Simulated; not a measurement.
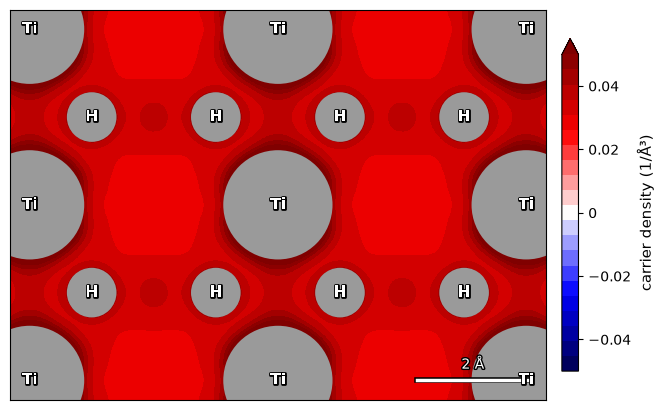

TiH2. Where the hole sits when 0.2 electron is taken from the 3-atom cell of the calculation (uniform compensating background, atoms fixed); the change of density for each carrier, counted positive where the carrier is: a map on the (110) plane of the conventional cell, with grey discs over the atomic cores. Cores are masked to 1.0 Å (Ti) and 0.4 Å (H).

Space group Fm-3m.

Computed with DFT PBE, scalar-relativistic, plane waves, PAW.

In a PAW calculation such maps are meaningful between the atoms, not at the nuclei.

> Describe the change of density.

Summed over atomic cells sized by the Bader volumes, the hole divides as Ti about 55 % and H about 45 %; the most favoured element is Ti, which fills 45 % of the volume. Over the whole cell, outside the cores, it is densest in the shortest H–Ti contact, between the masked cores. The counter-flow of charge adds up to under 0.1 e for each carrier. These are shares of the net change, screening included; the states that take the carrier can be more concentrated. This is very heavy doping, far beyond the dilute limit.

Cost: of two timed runs behind this (inputs of 3 atoms), the shorter took 16 s of wall time and the longer 17 s, on one thread of Arm Neoverse V1. Launch command: `dft run input.yaml --threads 1 --pin off --max-ram 2560MiB --backend cpu --events-out ev --progress --plain --runs-dir out`. The hosts were shared, and the program was a development build.
